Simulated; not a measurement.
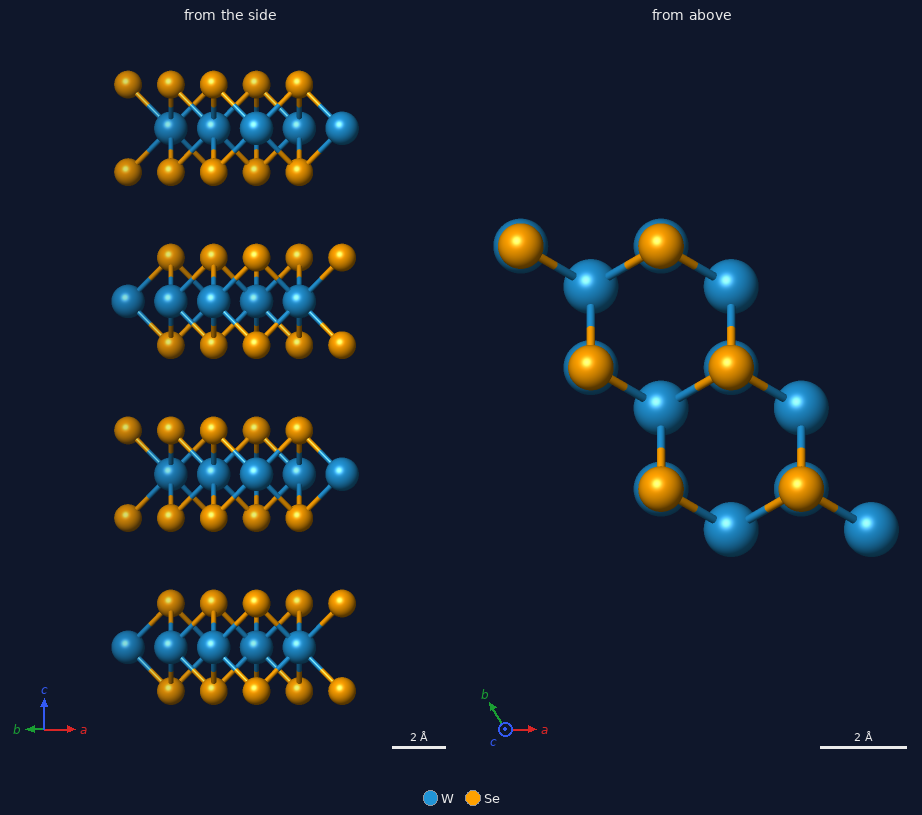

A ball-and-stick picture of a periodic slab, seen from the side and from above. The surface normal points up in side views; the vacuum is left out. 2×3 cells are drawn in the plane, with atoms at the edges repeated.

The cell holds 4 W, 8 Se.

Q: Which elements lie outermost on each side?

A: The top face ends in Se, the bottom face in Se. The two faces are alike.

Q: Estimate the thickness.

A: About 23 Å from the lowest to the highest atom.

Q: Go down through the slab and list the planes.

A: Twelve planes: Se / W / Se / Se / W / Se / Se / W / Se / Se / W / Se.

The structure comes from a structure listed in the Materials Project. It was relaxed at fixed volume with the program, DFT PBEsol, scalar-relativistic, plane waves, PAW.

Time and hardware: the PBEsol fixed-volume relaxation behind this (12 atoms in its input) took 2.1 min (wall time) on 2 threads of virtual AMD Turin (Zen 5), with a peak memory of 1.1 GiB. The host was shared, and the program was a development build.
